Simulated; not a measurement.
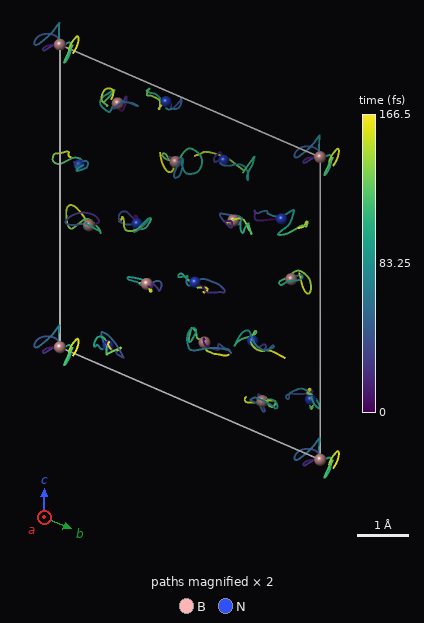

Molecular dynamics of an 18-atom cell of BN (set up in Fmm2), 166 fs long. Lines trace each atom's path, coloured by time; spheres stand at the starting positions. The excursions are magnified 2 times. Seen along the a axis in the simulation cell.

Method: DFT PBE+D3(BJ), scalar-relativistic, plane waves, PAW. Run with plane-wave cutoff 420 eV; k-point mesh 2 × 2 × 2; Fermi-Dirac smearing 0.103 eV; volume 1.04 times that of the reference cell; Langevin thermostat (NVT); set temperature 1200 K; time step 1.5 fs; friction 0.02 per fs.

### Describe the motion.

Root-mean-square distances from the starting positions over the second half, with the common drift of all atoms taken out: N 0.19 Å, B 0.16 Å. That is small against the typical shortest distance between atoms in the first frame, about 1.5 Å: the atoms vibrate about their sites and the arrangement holds. The mean temperature in the second half is 1041 K (standard deviation 127 K). The potential energy in the second half lies on average 141 meV per atom above the first frame. The mean pressure there is −7.3 GPa.

Cost: 99 s on 4 threads of Intel(R) Xeon(R) Platinum 8488C (Sapphire Rapids), with other jobs on the host, peak memory 0.58 GiB.
